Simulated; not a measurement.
## Geometry relaxation, with input and output: HfSn₇O₁₆ (part 1 of 2)

- system: HfSn₇O₁₆ (defect cell, 24 atoms in the cell)
- method: DFT PBEsol, scalar-relativistic, plane waves, PAW, no spin polarisation

The structure derives from a Materials Project entry. It belongs to a series of runs on one base structure; here: Hf_Sn, charge +0, atoms relaxed at the host's cell. Figures and captions count atoms from 1; the log counts them from 0 in places.

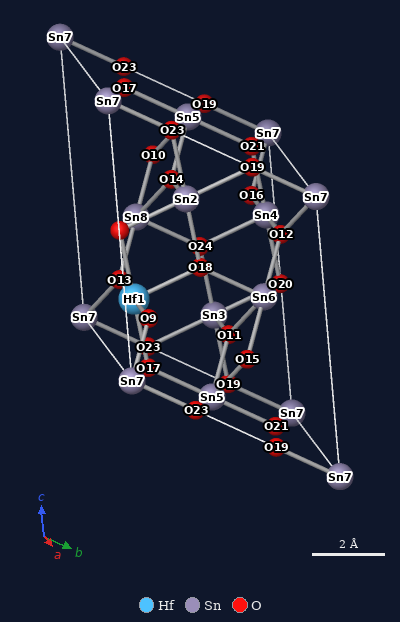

**Figure 1.** The starting structure (ball-and-stick view of the cell of the calculation, seen slightly off an axis; atoms are numbered from 1 in the order of the input). Near neighbours in the crystal (not all of them lie inside the picture): Hf has 6 O at 2.07 Å; Sn has 6 O at 2.07 Å; O has 1 Hf at 2.07 Å and 2 Sn at 2.07 Å; O has 3 Sn at 2.07 Å.

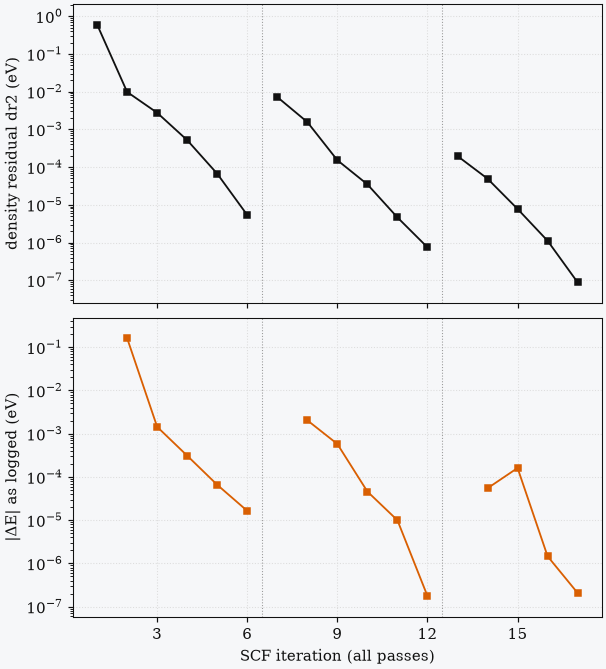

**Figure 2.** Convergence of the self-consistent field: density residual dr2 and size of the energy change against the SCF iteration. The dotted lines part the SCF passes of the relaxation: geometry steps, rejected trials and re-solves on a re-selected basis. The passes take 6, 6 and 5 iterations.

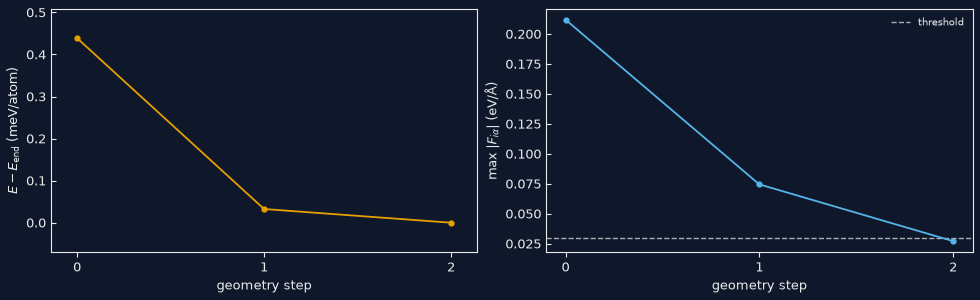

**Figure 3.** Progress of the relaxation, step by step (the first geometry is step 0 here and step 1 in the log). The largest moves, 0.011 Å, are those of Sn5, Sn6, O10, O12, O14 and O16. By element the largest moves are Sn 0.011 Å, O 0.011 Å. Hf stays in place. The cell stays as it was. Distances before and after: Hf1–O17 2.070 → 2.080 Å, Sn5–O11 2.070 → 2.077 Å. Over 2 geometry steps the energy falls by 0.4 meV per atom. The largest force component goes from 0.21 to 0.027 eV/Å. (Atoms are counted from 1 in the order of the input.)

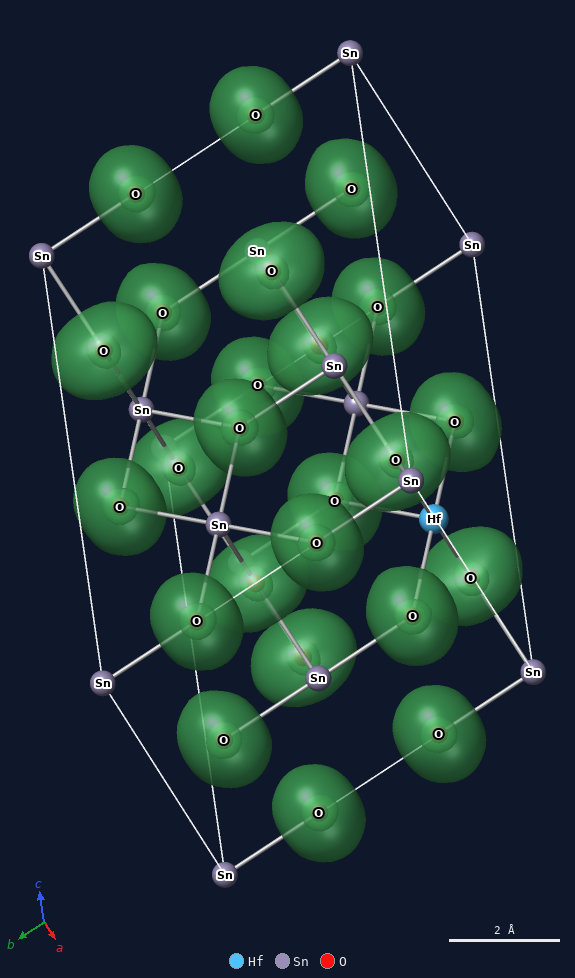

**Figure 4.** Isosurface of the ELF at 0.65 (green), seen at an oblique angle. Only the valence region is drawn (cores and ρ < 0.01 e/Å³ removed). Sticks mark near contacts. The outline is the calculation cell. Profiles from the grid: Sn–O (2.06 Å): the ELF is about 0.25 at the midpoint. Hf–O (2.07 Å): the ELF peaks at about 0.85 in the valence shell of O, 0.6 Å from its nucleus, and drops to about 0.15 between the two atoms. The plotted fields are those of the smooth pseudo-waves, so they aren't physical inside the PAW spheres.

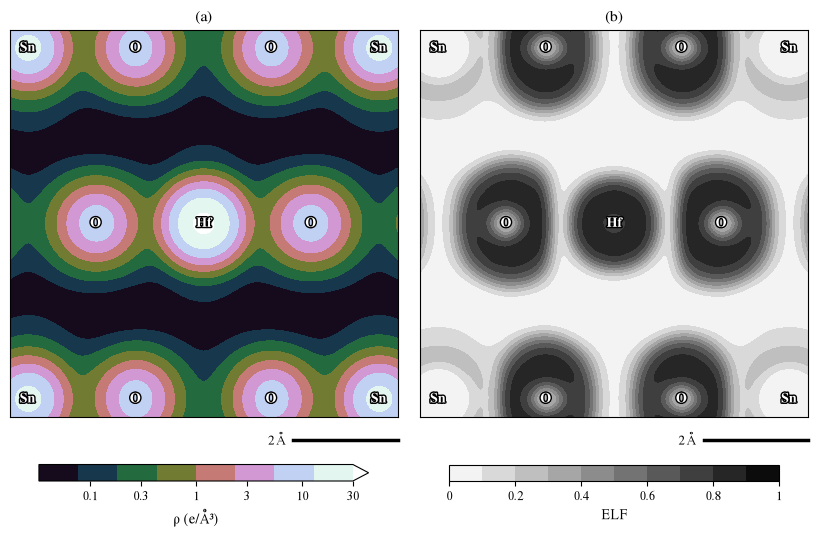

**Figure 5.** (a) valence electron density; (b) electron localisation function on the (001) plane of the calculation cell. Atoms in the plane: Hf, Sn and O. Sn–O (2.07 Å): ρ at the midpoint is about 0.65 e/Å³; the ELF is about 0.25 at the midpoint. Hf–O (2.07 Å): ρ at the midpoint is about 0.81 e/Å³; the ELF peaks at about 0.85 in the valence shell of O, 0.6 Å from its nucleus, and drops to about 0.15 between the two atoms. Away from the nuclei the density in this plane falls to 0.03 e/Å³ at its lowest. The strong features right at Hf lie inside the PAW spheres (semicore, d or f shells) and say nothing about bonding.

The input and output of the run follow.

The input:
```yaml
crystal:
  lattice:
    - [-4.7684401124, 4.7684401124, 0.0]
    - [-4.7684401124, -4.7684401124, 0.0]
    - [4.7684401124, 0.0, 6.4247916922]
  atoms:
    - { symbol: Hf, position: [0.625, 0.125, 0.25] }
    - { symbol: Sn, position: [0.875, 0.375, 0.75] }
    - { symbol: Sn, position: [0.125, 0.625, 0.25] }
    - { symbol: Sn, position: [0.375, 0.875, 0.75] }
    - { symbol: Sn, position: [0.5, 0.5, 0.0] }
    - { symbol: Sn, position: [0.75, 0.75, 0.5] }
    - { symbol: Sn, position: [0.0, 0.0, 0.0] }
    - { symbol: Sn, position: [0.25, 0.25, 0.5] }
    - { symbol: O, position: [0.9312544453, 0.125, 0.25] }
    - { symbol: O, position: [0.1812544453, 0.375, 0.75] }
    - { symbol: O, position: [0.4312544453, 0.625, 0.25] }
    - { symbol: O, position: [0.6812544453, 0.875, 0.75] }
    - { symbol: O, position: [0.3187455547, 0.125, 0.25] }
    - { symbol: O, position: [0.5687455547, 0.375, 0.75] }
    - { symbol: O, position: [0.8187455547, 0.625, 0.25] }
    - { symbol: O, position: [0.0687455547, 0.875, 0.75] }
    - { symbol: O, position: [0.5, 0.1937455547, 0.0] }
    - { symbol: O, position: [0.75, 0.4437455547, 0.5] }
    - { symbol: O, position: [0.0, 0.6937455547, 0.0] }
    - { symbol: O, position: [0.25, 0.9437455547, 0.5] }
    - { symbol: O, position: [0.5, 0.8062544453, 0.0] }
    - { symbol: O, position: [0.75, 0.0562544453, 0.5] }
    - { symbol: O, position: [0.0, 0.3062544453, 0.0] }
    - { symbol: O, position: [0.25, 0.5562544453, 0.5] }
  host:
    lattice:
      - [4.7684401124, 0.0, 0.0]
      - [0.0, 4.7684401124, 0.0]
      - [0.0, 0.0, 3.2123958461]
    atoms:
      - { symbol: Sn, position: [0.5, 0.5, 0.5] }
      - { symbol: Sn, position: [0.0, 0.0, 0.0] }
      - { symbol: O, position: [0.1937455547, 0.8062544453, 0.5] }
      - { symbol: O, position: [0.8062544453, 0.1937455547, 0.5] }
      - { symbol: O, position: [0.3062544453, 0.3062544453, 0.0] }
      - { symbol: O, position: [0.6937455547, 0.6937455547, 0.0] }
basis:
  ecutwfc: 420
  xc_grid: 2
kpoints:
  mp_grid: { grid: [3, 3, 3], shift: [0.0, 0.0, 0.0] }
hamiltonian:
  xc: pbesol
scf:
  occupations: { method: gaussian, width: 0.02 }
output:
  forces: true
  stress: false
  eigenvalues: true
  charged_corrections: { defect_position: [0.625, 0.125, 0.25] }
  write_density: true
  write_potential: true
  elf: true
  volumetric_format: npy
relax:
  adjacent_minimum: "off"
  f_tol: 0.03
  max_steps: 40
```

Run as:
```bash
dft run input.yaml --threads 8 --pin off --max-ram 16384MiB --backend cpu --events-out ev --progress --plain --runs-dir out
```

Log:
```
Engine: dft, aarch64-unknown-linux-gnu
Pseudopotentials: kind: paw
Pseudopotential: Hf, paw, valence charge 26, recommended cutoff 420 eV (normal), Hf.paw
Pseudopotential: Sn, paw, valence charge 14, recommended cutoff 420 eV (normal), Sn.paw
Pseudopotential: O, paw, valence charge 6, recommended cutoff 420 eV (normal), O.paw
Functional definition: PBEsol
  exchange = pbesol_x
  correlation = pbesol_c
Crystal: 24 atoms, lattice volume = 292.174 Å³
Basis set: ecut = 420 eV, 5725 PW (Γ), exchange–correlation on 96×96×108 points (8 copies of the dense FFT grid, shifted against one another)
Bands: 134, of which v1, the nominal top of the filled ones, is band 110 counted from 1 (109 counted from 0)
Symmetry: 8 space group operations
Space group: Immm (ITA 71), of the structure as read, at distance tolerance 6.6e-5 Å
k-points: 8 of 27
Non-local potential: Hf, projectors of the file, l = 0: 3, l = 1: 2, l = 2: 2, l = 3: 3
Non-local potential: Sn, projectors of the file, l = 0: 2, l = 1: 2, l = 2: 2, l = 3: 2
Non-local potential: O, projectors of the file, l = 0: 2, l = 1: 2, l = 2: 1
PAW form: soft (Blöchl's): semilocal exchange-correlation on the pseudo side does not see the compensation charge
PAW frozen core: Hf, regenerated for the run's functional, and the local potential with it (the file was generated under x = pbe(κ = 0.804, μ = 0.2195149727645171), c = pbe(β = 0.06672455060314922))
PAW frozen core: Sn, regenerated for the run's functional, and the local potential with it (the file was generated under x = pbe(κ = 0.804, μ = 0.2195149727645171), c = pbe(β = 0.06672455060314922))
PAW frozen core: O, regenerated for the run's functional, and the local potential with it (the file was generated under x = pbe(κ = 0.804, μ = 0.2195149727645171), c = pbe(β = 0.06672455060314922))
PAW one-centre angular grid: Hf, 590 points (default); XC on 64 Gauss nodes
PAW one-centre angular grid: Sn, 590 points (default); XC on 64 Gauss nodes
PAW one-centre angular grid: O, 110 points (default); XC on 64 Gauss nodes
Initial density: superposition of atomic densities (neutral atoms: chi_scale 0, normalization atom), corrected by the library's trained network
Initial wavefunctions: pseudopotential atomic-orbital guess
Functional: x = pbesol(κ = 0.804, μ = 0.12345679012345678), c = pbesol(β = 0.046)
SCF iter   1: F=—  HF=-66225.801964 eV  |F-HF|=—  |Δ(HF+E_count)|=         —  Δρ=1.61e-2  dr2=6.01e-1  ethr=1.77e-3  ⟨swp⟩=5.9  Hψ=4242  notcnv=0  defer=25
preconditioner: auto → Resta (q_TF=auto, 2.602 Å⁻¹)  ε∞=3.9  [insulator: Δε(μ)=1.279 eV  Ē_g=18.962 eV  σ=0.020 eV  W_gap=1.00  n_scr=84 (ndim 8)  ℏωp=32.1 eV  f_vac=0.038  D(μ)=0.00/eV (n_scr^D=0)  ε∞_Penn≈3.9]
SCF iter   2: F=—  HF=-66225.639959 eV  |F-HF|=—  |Δ(HF+E_count)|=   1.62e-1  Δρ=2.63e-3  dr2=9.80e-3  ethr=2.73e-4  ⟨swp⟩=2.0  Hψ=1637  notcnv=0  defer=147
SCF iter   3: F=—  HF=-66225.638515 eV  |F-HF|=—  |Δ(HF+E_count)|=   1.44e-3  Δρ=1.23e-3  dr2=2.75e-3  ethr=4.45e-6  ⟨swp⟩=2.0  Hψ=1818  notcnv=0  defer=147
SCF iter   4: F=—  HF=-66225.638825 eV  |F-HF|=—  |Δ(HF+E_count)|=   3.10e-4  Δρ=4.48e-4  dr2=5.17e-4  ethr=1.25e-6  ⟨swp⟩=2.0  Hψ=1421  notcnv=0  defer=147
SCF iter   5: F=—  HF=-66225.638759 eV  |F-HF|=—  |Δ(HF+E_count)|=   6.57e-5  Δρ=1.51e-4  dr2=6.66e-5  ethr=2.35e-7  ⟨swp⟩=2.0  Hψ=1791  notcnv=0  defer=147
SCF iter   6: F=-66225.638780 eV  HF=-66225.638775 eV  |F-HF|=4.44e-6  |Δ(HF+E_count)|=   1.64e-5  Δρ=4.39e-5  dr2=5.35e-6  ethr=1.02e-8  ⟨swp⟩=19.5  Hψ=11214  notcnv=0
SCF 1 converged in 6 iterations: F = -66225.638780 eV  dr2 = 5.35e-6
  greatest PAW one-centre occupation: 0.999 electrons in one spin orbital (limit 2), on the Hf atom at site 0 (counted from 0), in its partial waves of l = 3
relax step   1: F+E_penalty+E_count = -66225.63877990 eV  Δ(F+E_penalty+E_count) = +0.000e0 eV  max|allowed force component| = 2.119e-1 eV/Å  Δτ_max = 0.0000 Å  (6 SCF iters, dr2 threshold 2.25e-5 eV, accepted)
Initial density: handed on by an earlier stage of this run
Initial wavefunctions: those handed on with the density
iter 1 solved again at ethr=3.25e-6 eV; its pass at ethr=3.10e-3 eV (dr2=7.14e-3 eV) is discarded
SCF iter   1: F=—  HF=-66225.651207 eV  |F-HF|=—  |Δ(HF+E_count)|=         —  Δρ=2.06e-3  dr2=7.18e-3  ethr=3.25e-6  ⟨swp⟩=2.0  Hψ=3124  notcnv=0  defer=147
preconditioner: auto → Resta (q_TF=auto, 2.602 Å⁻¹)  ε∞=3.9  [insulator: Δε(μ)=1.414 eV  Ē_g=18.997 eV  σ=0.020 eV  W_gap=1.00  n_scr=84 (ndim 8)  ℏωp=32.1 eV  f_vac=0.032  D(μ)=0.00/eV (n_scr^D=0)  ε∞_Penn≈3.9]
SCF iter   2: F=—  HF=-66225.649165 eV  |F-HF|=—  |Δ(HF+E_count)|=   2.04e-3  Δρ=9.69e-4  dr2=1.56e-3  ethr=3.25e-6  ⟨swp⟩=2.0  Hψ=1703  notcnv=0  defer=147
SCF iter   3: F=—  HF=-66225.648587 eV  |F-HF|=—  |Δ(HF+E_count)|=   5.78e-4  Δρ=2.50e-4  dr2=1.52e-4  ethr=7.09e-7  ⟨swp⟩=2.0  Hψ=1744  notcnv=0  defer=147
SCF iter   4: F=—  HF=-66225.648541 eV  |F-HF|=—  |Δ(HF+E_count)|=   4.59e-5  Δρ=9.02e-5  dr2=3.48e-5  ethr=6.92e-8  ⟨swp⟩=2.0  Hψ=1805  notcnv=0  defer=147
SCF iter   5: F=—  HF=-66225.648531 eV  |F-HF|=—  |Δ(HF+E_count)|=   9.96e-6  Δρ=3.41e-5  dr2=4.63e-6  ethr=1.58e-8  ⟨swp⟩=2.1  Hψ=1801  notcnv=0  defer=147
SCF iter   6: F=-66225.648531 eV  HF=-66225.648531 eV  |F-HF|=3.57e-7  |Δ(HF+E_count)|=   1.76e-7  Δρ=1.81e-5  dr2=7.46e-7  ethr=1.28e-9  ⟨swp⟩=17.9  Hψ=9260  notcnv=0
SCF 2 converged in 6 iterations: F = -66225.648531 eV  dr2 = 7.46e-7
  Residual-converged pass: ⟨swp⟩=1.0  Hψ=1104  notcnv=0  max |occ|·‖R‖ = 7.1e-9 eV (tolerance 1.0e-8 eV)  dr2=7.46e-7  dr2_onsite=1.24e-7  max |Δocc| = 0.0e0
relax step   2: F+E_penalty+E_count = -66225.64853095 eV  Δ(F+E_penalty+E_count) = -9.751e-3 eV  max|allowed force component| = 7.448e-2 eV/Å  Δτ_max = 0.0146 Å  (6 SCF iters, dr2 threshold 2.81e-6 eV, accepted)
SCF iter   1: F=—  HF=-66225.649530 eV  |F-HF|=—  |Δ(HF+E_count)|=         —  Δρ=4.08e-4  dr2=1.96e-4  ethr=1.30e-6  ⟨swp⟩=2.0  Hψ=2085  notcnv=0  defer=147
preconditioner: auto → Resta (q_TF=auto, 2.602 Å⁻¹)  ε∞=3.9  [insulator: Δε(μ)=1.413 eV  Ē_g=18.996 eV  σ=0.020 eV  W_gap=1.00  n_scr=84 (ndim 8)  ℏωp=32.1 eV  f_vac=0.032  D(μ)=0.00/eV (n_scr^D=0)  ε∞_Penn≈3.9]
SCF iter   2: F=—  HF=-66225.649475 eV  |F-HF|=—  |Δ(HF+E_count)|=   5.47e-5  Δρ=1.99e-4  dr2=4.92e-5  ethr=8.92e-8  ⟨swp⟩=2.0  Hψ=1514  notcnv=0  defer=147
SCF iter   3: F=—  HF=-66225.649314 eV  |F-HF|=—  |Δ(HF+E_count)|=   1.61e-4  Δρ=5.53e-5  dr2=7.76e-6  ethr=2.24e-8  ⟨swp⟩=2.0  Hψ=1767  notcnv=0  defer=147
SCF iter   4: F=—  HF=-66225.649312 eV  |F-HF|=—  |Δ(HF+E_count)|=   1.46e-6  Δρ=1.93e-5  dr2=1.11e-6  ethr=3.53e-9  ⟨swp⟩=2.0  Hψ=1466  notcnv=0  defer=147
SCF iter   5: F=-66225.649312 eV  HF=-66225.649312 eV  |F-HF|=3.05e-8  |Δ(HF+E_count)|=   2.07e-7  Δρ=4.97e-6  dr2=8.78e-8  ethr=4.55e-11  ⟨swp⟩=14.0  Hψ=8168  notcnv=0
SCF 3 converged in 5 iterations: F = -66225.649312 eV  dr2 = 8.78e-8
relax step   3: F+E_penalty+E_count = -66225.64931201 eV  Δ(F+E_penalty+E_count) = -7.811e-4 eV  max|allowed force component| = 2.711e-2 eV/Å  Δτ_max = 0.0033 Å  (5 SCF iters, accepted)
SCF converged after 5 iterations
Free energy (F): -66225.649312 eV
Harris-Foulkes:  -66225.649312 eV  (|F-HF|=3.05e-8)
Internal energy: -66225.649312 eV  (E = F + TS)
E sigma→0 (E₀):  -66225.649312 eV
Fermi energy:    10.269825 eV
--- Per-component energies (eV) ---
  E_band       = -560.733740
  E_kinetic    = 4550.435969
  E_local      = -17374.378193  (includes V_loc(G=0)·N_el)
  E_nonlocal   = -653.324138
  E_hartree    = 8547.989619
  E_xc         = -4095.853013
  E_vxc        = -2418.349334  (∫ρ·V_xc dr)
  E_paw        = -37784.017306  (= ΣΔE_a)
  E_vpaw       = -1761.137719  (= ΣTr[D̂ρ^β])
  E_aug_tail   = 0.039724  (compensation charges beyond the density's cutoff)
  E_ewald      = -19420.351549
  E_core_change = 3.809576  (= ΣΔE_core)
  E_smearing   = -0.000000  (= −TS)
  E_closure    = 0.000000  (closes the sum)
  Σ components = -66225.649312   (vs F -66225.649312, Δ=0.00e0)
--- Forces (eV/Å), atoms counted from 1 ---
  atom   1  Hf     0.00000000     0.00000000     0.00000000
  atom   2  Sn     0.00000000     0.00000000     0.02710793
  atom   3  Sn     0.00000000     0.00000000     0.00000000
  atom   4  Sn     0.00000000     0.00000000    -0.02710793
  atom   5  Sn    -0.00000000     0.00000000     0.01085323
  atom   6  Sn    -0.00000000     0.00000000    -0.01085323
  atom   7  Sn     0.00000000     0.00000000    -0.00147527
  atom   8  Sn     0.00000000     0.00000000     0.00147527
  atom   9  O      0.00275010    -0.00275010     0.00000000
  atom  10  O      0.00680593    -0.00680593    -0.00770852
  atom  11  O      0.00867213    -0.00867213     0.00000000
  atom  12  O      0.00680593    -0.00680593     0.00770852
  atom  13  O     -0.00275010     0.00275010     0.00000000
  atom  14  O     -0.00680593     0.00680593    -0.00770852
  atom  15  O     -0.00867213     0.00867213     0.00000000
  atom  16  O     -0.00680593     0.00680593     0.00770852
  atom  17  O     -0.00690474    -0.00690474     0.01485667
  atom  18  O     -0.00690474    -0.00690474    -0.01485667
  atom  19  O      0.00101588     0.00101588    -0.00567291
  atom  20  O      0.00101588     0.00101588     0.00567291
  atom  21  O      0.00690474     0.00690474     0.01485667
  atom  22  O      0.00690474     0.00690474    -0.01485667
  atom  23  O     -0.00101588    -0.00101588    -0.00567291
  atom  24  O     -0.00101588    -0.00101588     0.00567291
  max |Σ_I F_I| component: 1.73e-18 eV/Å
--- Band table (eV; the first three rows and the last of 8) ---
```

Run time: the PBEsol relaxation behind this (24 atoms in its input) needed 11 s (wall time) on 8 threads of Arm Neoverse V2, with a peak memory of 1.7 GiB. The machine was shared, and the program was a development build.
